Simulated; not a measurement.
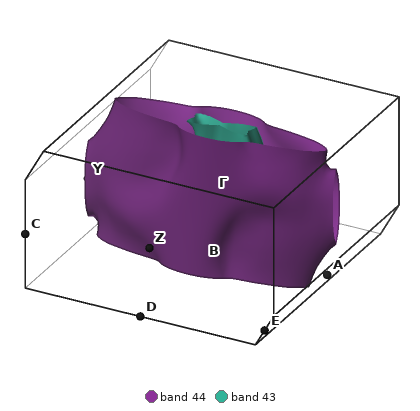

Constant-energy surfaces of HfS3 (P2_1/m), 0.20 eV below the valence-band maximum (one colour a band).

Method: DFT PBE, scalar-relativistic, plane waves, PAW; levels and slopes on a dense k mesh at the converged density. No spin polarisation. The levels come from a k mesh of 16×22×10 points. The geometry was not relaxed (largest force 0.5 eV/Å). The cell comes from a database of computed structures, not from a measurement.

Masses come from a second pass at points close to the extrema; at the energies drawn a band may no longer be parabolic.

Where are the valleys, how many are there, and what are their masses?

Band 44 forms the valence edge; band 43 begins 0.09 eV lower (on the Y–Γ line). The surfaces also take in B and Y, where this band lies 0.03 and 0.17 eV below its edge, so they needn't be separate pockets. Within this energy: two equivalent maxima on the Y–Γ line, principal masses 0.30, 1.33 and 3.91 mₑ; one maximum at Γ, 0.01 eV below the edge, principal masses 0.33, 2.32 and 6.43 mₑ.

And the gap?

The gap is indirect, 1.10 eV at this level of theory, which underestimates gaps and can reorder valleys that lie close. It is nearly direct: the smallest vertical gap, at B, is only 1.13 eV, so the kind of gap isn't settled at this level. Another valley lies within 0.05 eV of an edge.

Where one band's surface lies inside another's, the outer one hides all or part of it.

Spin-orbit coupling, left out here, can change the gap, its kind, the place of the band edges and the masses, since the compound holds Hf.

Time for the whole run: 2.3 min on 2 threads of Intel(R) Xeon(R) 6975P-C (Granite Rapids) (shared host), peak memory 3.4 GiB.
